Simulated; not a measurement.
System: KCrF₃, space group Pm-3m (No. 221).

Starting cell:
```
CELL_PARAMETERS angstrom
4.21964 0.00000 0.00000
0.00000 4.21964 0.00000
0.00000 0.00000 4.21964
ATOMIC_POSITIONS crystal
K 0.50000 0.50000 0.50000
Cr 0.00000 0.00000 0.00000
F 0.50000 0.00000 0.00000
F 0.00000 0.00000 0.50000
F 0.00000 0.50000 0.00000
```

Input of one of the runs behind the figure:
```
crystal:
  lattice:
    - [4.219636, 0.0, 0.0]
    - [0.0, 4.219636, 0.0]
    - [0.0, 0.0, 8.439272]
  atoms:
    - { symbol: K, position: [0.5, 0.5, 0.25] }
    - { symbol: Cr, position: [0.0, 0.0, 0.0], spin: 3.0 }
    - { symbol: F, position: [0.5, 0.0, 0.0] }
    - { symbol: F, position: [0.0, 0.0, 0.25] }
    - { symbol: F, position: [0.0, 0.5, 0.0] }
    - { symbol: K, position: [0.5, 0.5, 0.75] }
    - { symbol: Cr, position: [0.0, 0.0, 0.5], spin: -3.0 }
    - { symbol: F, position: [0.5, 0.0, 0.5] }
    - { symbol: F, position: [0.0, 0.0, 0.75] }
    - { symbol: F, position: [0.0, 0.5, 0.5] }
basis:
  ecutwfc: 420
kpoints:
  mp_grid: { grid: [8, 8, 4] }
hamiltonian:
  xc: pbe
scf:
  occupations: { method: gaussian, width: 0.1 }
  lower_state_search: "off"
output:
  forces: true
  stress: true
  eigenvalues: true
  populations: true
magnetization:
  spin_polarized: true
```

Launched with:
```bash
dft run input.yaml --threads 1 --pin off --max-ram 2560MiB --backend cpu --events-out ev --progress --plain --runs-dir out
```

How it was computed, with an electronic-structure code: several magnetic starts of one crystal ranked at fixed atoms, signs over the magnetic atoms (u up, d down), a propagation vector with a half doubling the cell with reversed moments; plane-wave DFT of a periodic cell. Level: PBE.

- cell charge: 0 e
- exact exchange fraction: 0
- potentials: PAW default
- wave cutoff: 420 eV
- k mesh: 8x8x8
- k shift: none
- occupation rule: Gaussian
- occupation width: 0.1 eV

The k mesh is that of the cell as given; doubled cells use half as many points along the doubled vectors; key: 1 = non-magnetic; 2 = ferromagnetic; 3 = parallel large; 4 = antiferromagnetic doubled q=(0 0 1/2); 5 = antiferromagnetic doubled q=(0 1/2 1/2); 6 = antiferromagnetic doubled q=(1/2 1/2 1/2); 7 = parallel small.

What does the calculation give for the energy above the lowest of each magnetic start?

Among these starts the lowest are no. 2, no. 3 and no. 7, which are equal within what the calculation resolves; the next, no. 4, is 16 meV/atom higher.

| magnetic start | energy above the lowest (meV/atom) | largest site moment (μB) | final order |
| --- | --- | --- | --- |
| no. 1 | 443 | 0.000 | non-magnetic |
| no. 2 | 0 | 3.244 | ferromagnetic |
| no. 3 | 0 | 3.244 | ferromagnetic |
| no. 4 | 16 | 3.222 | antiferromagnetic |
| no. 5 | 39 | 3.187 | antiferromagnetic |
| no. 6 | 64 | 3.148 | antiferromagnetic |
| no. 7 | 0 | 3.244 | ferromagnetic |

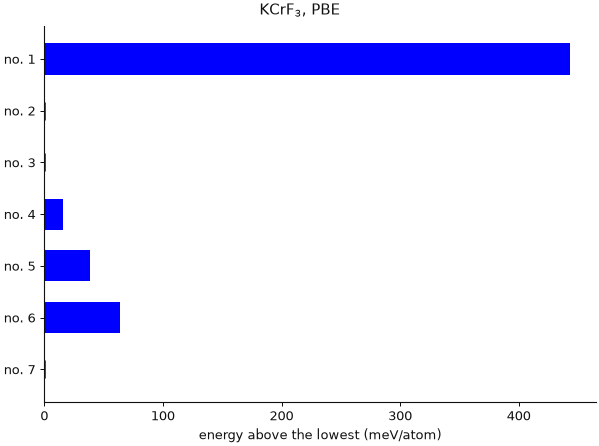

Cost: 7 timed runs behind this (PBE single point; inputs of 5 to 10 atoms) took 3.6 to 38 s of wall time each (median 13 s), on one thread of Arm Neoverse V2. The hosts were shared, and the program was a development build.
